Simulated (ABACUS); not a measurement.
# Geometry relaxation, with input and output: Cr (part 1 of 3)

Cr (Im-3m, 1 atom in the cell), computed with Kohn-Sham DFT of a periodic cell, MS2, SG15 ONCV 1.2 PBE (ABACUS 3.10.1).

The structure derives from a Materials Project entry. The run did not end well.

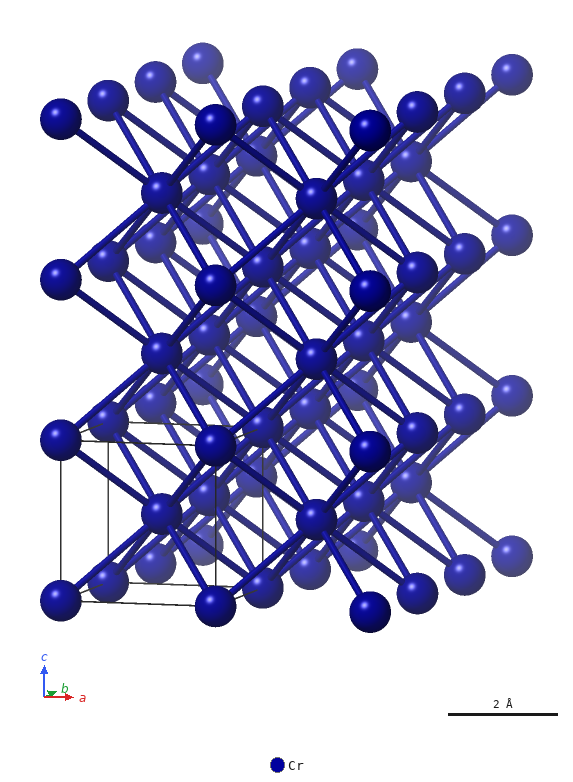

The structure as given in the input (ball-and-stick view of the cell 2 times as large as that of the calculation, set on its symmetry axes, repeated 2 × 3 × 3, seen slightly off an axis).

## The input
```
INPUT_PARAMETERS
suffix              Cr
calculation         cell-relax
basis_type          pw
pseudo_dir          ./
latname             bcc
symmetry            1
dft_functional      MGGA_X_MS2+GGA_C_REGTPSS
ecutwfc             110
pseudo_rcut         10
nspin               2
nbands              13
ks_solver           dav
smearing_method     fd
smearing_sigma      0.00367493
scf_thr             1e-08
scf_nmax            100
mixing_type         broyden
mixing_beta         0.4
cal_force           1
cal_stress          1
mixing_tau          1
relax_nmax          60
force_thr_ev        0.02
relax_method        cg
out_stru            1
stress_thr          0.2
kpar                4
```

## File STRU
```
ATOMIC_SPECIES
Cr 51.9961 Cr_ONCV_PBE-1.2.upf

LATTICE_CONSTANT
5.6104066729

ATOMIC_POSITIONS
Direct

Cr
0.0
1
0.0000000000 0.0000000000 0.0000000000 1 1 1 mag 3
```

## File KPT
```
K_POINTS
0
Gamma
8 8 8 0 0 0
```

Run on 4 threads of Intel Xeon (Sapphire Rapids), 16 GiB of memory available, shared host.

Launch command:
```bash
OMP_NUM_THREADS=1 mpirun -np 4 abacus > log
```

## The program's output
```
ABACUS v3.10.1

               Atomic-orbital Based Ab-initio Computation at UStc

 ------------------------------------------------------------------------------------

 READING GENERAL INFORMATION
                           global_out_dir = OUT.Cr/
                           global_in_card = INPUT
                               pseudo_dir = ./
                              orbital_dir =
                                    DSIZE = 4
                                    GSIZE = 1

 READING UNITCELL INFORMATION
                                    ntype = 1
                  lattice constant (Bohr) = 5.61041
              lattice constant (Angstrom) = 2.9689

 READING ATOM TYPE 1
                               atom label = Cr
                      L=0, number of zeta = 1
                      L=1, number of zeta = 1
                      L=2, number of zeta = 1
             number of atom for this type = 1
               magnetization of element 1 = 3

                        TOTAL ATOM NUMBER = 1
DIRECT COORDINATES
    atom                   x                   y                   z     mag                  vx                  vy                  vz
taud_Cr1            0.0000000000        0.0000000000        0.0000000000  3.0000        0.0000000000        0.0000000000        0.0000000000

                          Volume (Bohr^3) = 88.2984
                             Volume (A^3) = 13.0845

 Lattice vectors: (Cartesian coordinate: in unit of a_0)
                 +0.5                +0.5                +0.5
                 -0.5                +0.5                +0.5
                 -0.5                -0.5                +0.5
 Reciprocal vectors: (Cartesian coordinate: in unit of 2 pi/a_0)
                   +1                  -0                  +1
                   -1                  +1                  -0
                   +0                  -1                  +1
 The esolver type has been set to : ksdft_pw

                PAO radial cut off (Bohr) = 10

 Read in pseudopotential file is Cr_ONCV_PBE-1.2.upf
                     pseudopotential type = NC
          exchange-correlation functional = PBE
                 nonlocal core correction = 0
                        valence electrons = 14
                                     lmax = 2
                           number of zeta = 0
                     number of projectors = 6
                           L of projector = 0
                           L of projector = 0
                           L of projector = 1
                           L of projector = 1
                           L of projector = 2
                           L of projector = 2
 XC functional updated to : MGGA_X_MS2+GGA_C_REGTPSS
          exchange-correlation functional = MGGA_X_MS2+GGA_C_REGTPSS
     initial pseudo atomic orbital number = 0
 The readin total magnetization is 3

 SETUP THE ELECTRONS NUMBER
            electron number of element Cr = 14
      total electron number of element Cr = 14
            AUTOSET number of electrons:  = 14
                           occupied bands = 7
                                   NBANDS = 13
                                   NLOCAL = 9

%%%%%%%%%%%%%%%%%%%%%%%%%%%%%%%%%%%%%%%%%%%%%%%%%%%%%%%%%%%%%%%%%%%%%%%%%%%%%%%%%%%%%%%%%%%%%%%%%%%%%%%%%%
 Warning: the number of valence electrons in pseudopotential > 6 for Cr: [Ar] 3d5 4s1
 Pseudopotentials with additional electrons can yield (more) accurate outcomes, but may be less efficient.
 If you're confident that your chosen pseudopotential is appropriate, you can safely ignore this warning.
%%%%%%%%%%%%%%%%%%%%%%%%%%%%%%%%%%%%%%%%%%%%%%%%%%%%%%%%%%%%%%%%%%%%%%%%%%%%%%%%%%%%%%%%%%%%%%%%%%%%%%%%%%

 SETUP THE PLANE WAVE BASIS
 energy cutoff for charge/potential (unit:Ry) = 440
            fft grid for charge/potential = [ 36, 36, 36 ]
                        fft grid division = [ 1, 1, 1 ]
        big fft grid for charge/potential = [ 36, 36, 36 ]
                                     nbxx = 46656
                                     nrxx = 46656

 SETUP PLANE WAVES FOR CHARGE/POTENTIAL
                    number of plane waves = 13811
                         number of sticks = 781

 PARALLEL PW FOR CHARGE/POTENTIAL
     PROC   COLUMNS(POT)             PW
        1            781          13811
 --------------- sum -------------------
        1            781          13811
                            number of |g| = 163
                                  max |g| = 350
                                  min |g| = 0

----------- Double Check Mixing Parameters Begin ------------
mixing_type: broyden
mixing_beta: 0.4
mixing_gg0: 1
mixing_gg0_min: 0.1
mixing_beta_mag: 1.6
mixing_gg0_mag: 0
mixing_ndim: 8
----------- Double Check Mixing Parameters End ------------

 LATTICE VECTORS: (CARTESIAN COORDINATE: IN UNIT OF A0)
                 +0.5                +0.5                +0.5
                 -0.5                +0.5                +0.5
                 -0.5                -0.5                +0.5
                       right hand lattice = 1
                                   NORM_A = 0.866025
                                   NORM_B = 0.866025
                                   NORM_C = 0.866025
                           ALPHA (DEGREE) = 70.5288
                           BETA  (DEGREE) = 109.471
                           GAMMA (DEGREE) = 70.5288

 The lattice vectors have been changed (STRU_SIMPLE.cif)

(for optimal symmetric configuration:)
                             BRAVAIS TYPE = 2
                     BRAVAIS LATTICE NAME = 02. Cubic I (body-centered)
                                    ibrav = 2
                                    IBRAV = 2
                                  BRAVAIS = BODY CENTERED CUBIC
                       LATTICE CONSTANT A = 1
Original cell was already a primitive cell.
                        ROTATION MATRICES = 48
              PURE POINT GROUP OPERATIONS = 48
                   SPACE GROUP OPERATIONS = 48
                              POINT GROUP = O_h
               POINT GROUP IN SPACE GROUP = O_h

 SETUP K-POINTS
                                    nspin = 2
                   Input type of k points = Monkhorst-Pack(Gamma)
                                   nkstot = 512
                       right hand lattice = 1
(for reciprocal lattice: )
                             BRAVAIS TYPE = 3
                     BRAVAIS LATTICE NAME = 03. Cubic F (face-centered)
                                    ibrav = 3
                       right hand lattice = 1
(for k-lattice: )
                             BRAVAIS TYPE = 3
                     BRAVAIS LATTICE NAME = 03. Cubic F (face-centered)
                                    ibrav = 3
                       right hand lattice = 1
                        ROTATION MATRICES = 48
                               nkstot_ibz = 29
K-POINTS REDUCTION ACCORDING TO SYMMETRY
     IBZ    DIRECT_X    DIRECT_Y    DIRECT_Z  WEIGHT  ibz2bz
       1  0.00000000  0.00000000  0.00000000  0.0020       0
       2  0.12500000  0.12500000  0.00000000  0.0234       1
       3  0.25000000  0.25000000  0.00000000  0.0234       2
       4  0.37500000  0.37500000  0.00000000  0.0234       3
       5  0.50000000  0.50000000  0.00000000  0.0117       4
       6  0.12500000  0.25000000  0.12500000  0.0469      10
       7  0.25000000  0.37500000  0.12500000  0.0938      11
       8  0.37500000  0.50000000  0.12500000  0.0938      12
       9  0.25000000  0.50000000  0.25000000  0.0469      20
      10  0.37500000 -0.25000000  0.37500000  0.0469      21
      11  0.12500000  0.12500000  0.12500000  0.0117      73
      12  0.25000000  0.25000000  0.12500000  0.0469      74
      13  0.37500000  0.37500000  0.12500000  0.0469      75
      14  0.50000000  0.50000000  0.12500000  0.0234      76
      15  0.25000000  0.37500000  0.25000000  0.0469      83
      16  0.37500000  0.50000000  0.25000000  0.0938      84
      17  0.12500000  0.37500000  0.12500000  0.0156      89
      18  0.37500000 -0.37500000  0.37500000  0.0156      93
      19  0.25000000  0.50000000  0.12500000  0.0469      97
      20  0.37500000 -0.12500000  0.37500000  0.0234     105
      21  0.37500000 -0.25000000  0.25000000  0.0469     106
      22  0.25000000  0.25000000  0.25000000  0.0117     146
      23  0.37500000  0.37500000  0.25000000  0.0469     147
      24  0.50000000  0.50000000  0.25000000  0.0234     148
      25  0.37500000  0.50000000  0.37500000  0.0469     156
      26  0.25000000 -0.25000000  0.25000000  0.0039     178
      27  0.37500000  0.37500000  0.37500000  0.0117     219
      28  0.50000000  0.50000000  0.37500000  0.0234     220
      29  0.50000000  0.50000000  0.50000000  0.0020     292

                               nkstot now = 29
[... K-POINTS DIRECT COORDINATES: 29 rows ...]

           k-point number in this process = 8
       minimum distributed K point number = 7
[... stars of the k points ...]
                             nks(nspin=2) = 16
                          nkstot(nspin=2) = 58

[... K-POINTS CARTESIAN COORDINATES: 16 rows ...]

[... K-POINTS DIRECT COORDINATES: 16 rows ...]

 SETUP PLANE WAVES FOR WAVE FUNCTIONS
     energy cutoff for wavefunc (unit:Ry) = 110
              fft grid for wave functions = [ 36, 36, 36 ]
                    number of plane waves = 2123
                         number of sticks = 221

 PARALLEL PW FOR WAVE FUNCTIONS
     PROC   COLUMNS(POT)             PW
        1            221           2123
 --------------- sum -------------------
        1            221           2123

 SETUP NONLOCAL PSEUDOPOTENTIALS IN PLANE WAVE BASIS
 Cr non-local projectors:
 projector 1 L=0
 projector 2 L=0
 projector 3 L=1
 projector 4 L=1
 projector 5 L=2
 projector 6 L=2
      TOTAL NUMBER OF NONLOCAL PROJECTORS = 18

 Init Non-Local PseudoPotential table :
 Init Non-Local-Pseudopotential done.

                                     npwx = 1734

 -------------------------------------------
 STEP OF RELAXATION : 1
 -------------------------------------------
                                 init_chg = atomic

 PW ALGORITHM --------------- ION=   1  ELEC=   1--------------------------------
          total magnetism (Bohr mag/cell) = 1.4284
       absolute magnetism (Bohr mag/cell) = 1.4284
                        nelec for spin up = 7.7142
                      nelec for spin down = 6.2858

 Density error is 0.237134718825
                          Error Threshold = 0.01
----------------------------------------------------------
     Energy           Rydberg                 eV
----------------------------------------------------------
 E_KohnSham     -165.6607306717      -2253.9298719784
 E_Harris       -169.2984158916      -2303.4231184994
 E_Fermi        1.5231284216         20.7232253202
----------------------------------------------------------

 PW ALGORITHM --------------- ION=   1  ELEC=   2--------------------------------
          total magnetism (Bohr mag/cell) = 0.508329907009
       absolute magnetism (Bohr mag/cell) = 0.660317248156
                        nelec for spin up = 7.2541649535
                      nelec for spin down = 6.7458350465

 Density error is 0.102219946275
                          Error Threshold = 0.00169381942018
----------------------------------------------------------
     Energy           Rydberg                 eV
----------------------------------------------------------
 E_KohnSham     -165.7475853642      -2255.1115906942
 E_Harris       -168.0668790877      -2286.6672006704
 E_Fermi        1.5540313125         21.1436807204
----------------------------------------------------------

 PW ALGORITHM --------------- ION=   1  ELEC=   3--------------------------------
          total magnetism (Bohr mag/cell) = 1.36452061658
       absolute magnetism (Bohr mag/cell) = 1.47245579271
                        nelec for spin up = 7.68226030829
                      nelec for spin down = 6.31773969171

 Density error is 0.0136508678212
                          Error Threshold = 0.000730142473394
----------------------------------------------------------
     Energy           Rydberg                 eV
----------------------------------------------------------
 E_KohnSham     -165.9270700911      -2257.5536056846
 E_Harris       -165.9118085806      -2257.3459621808
 E_Fermi        1.5042759946         20.4667248911
----------------------------------------------------------

 PW ALGORITHM --------------- ION=   1  ELEC=   4--------------------------------
          total magnetism (Bohr mag/cell) = 1.2351081626
       absolute magnetism (Bohr mag/cell) = 1.38058026883
                        nelec for spin up = 7.6175540813
                      nelec for spin down = 6.3824459187

 Density error is 0.00958481338272
                          Error Threshold = 9.75061987229e-05
----------------------------------------------------------
     Energy           Rydberg                 eV
----------------------------------------------------------
 E_KohnSham     -166.0318116524      -2258.9786877349
 E_Harris       -166.5156670019      -2265.5618774963
 E_Fermi        1.5150872375         20.6138193971
----------------------------------------------------------

 PW ALGORITHM --------------- ION=   1  ELEC=   5--------------------------------
          total magnetism (Bohr mag/cell) = 1.51273531
       absolute magnetism (Bohr mag/cell) = 1.65611170977
                        nelec for spin up = 7.756367655
                      nelec for spin down = 6.243632345

 Density error is 0.00429773117949
                          Error Threshold = 6.84629527337e-05
----------------------------------------------------------
     Energy           Rydberg                 eV
----------------------------------------------------------
 E_KohnSham     -166.0478513821      -2259.1969194542
 E_Harris       -165.7025189662      -2254.4984308937
 E_Fermi        1.4829626340         20.1767417434
----------------------------------------------------------

 PW ALGORITHM --------------- ION=   1  ELEC=   6--------------------------------
          total magnetism (Bohr mag/cell) = 1.52505667014
       absolute magnetism (Bohr mag/cell) = 1.67817243978
                        nelec for spin up = 7.76252833507
                      nelec for spin down = 6.23747166493

 Density error is 0.00270218976254
                          Error Threshold = 3.06980798535e-05
----------------------------------------------------------
     Energy           Rydberg                 eV
----------------------------------------------------------
 E_KohnSham     -165.9952234985      -2258.4808803629
 E_Harris       -165.8060043063      -2255.9064211784
 E_Fermi        1.4894776739         20.2653834093
----------------------------------------------------------

 PW ALGORITHM --------------- ION=   1  ELEC=   7--------------------------------
          total magnetism (Bohr mag/cell) = 1.77687955763
       absolute magnetism (Bohr mag/cell) = 1.98962995025
                        nelec for spin up = 7.88843977881
                      nelec for spin down = 6.11156022119

 Density error is 0.00248543545014
                          Error Threshold = 1.93013554467e-05
----------------------------------------------------------
     Energy           Rydberg                 eV
----------------------------------------------------------
 E_KohnSham     -166.0458690894      -2259.1699489782
 E_Harris       -165.8706015896      -2256.7853123062
 E_Fermi        1.5129200968         20.5843339346
----------------------------------------------------------

 PW ALGORITHM --------------- ION=   1  ELEC=   8--------------------------------
          total magnetism (Bohr mag/cell) = 1.59253916251
       absolute magnetism (Bohr mag/cell) = 1.74515269275
                        nelec for spin up = 7.79626958126
                      nelec for spin down = 6.20373041874
```

The MS2 cell relaxation behind this was stopped at its time limit on 4 MPI ranks of Intel Xeon Platinum 8488C (Sapphire Rapids).
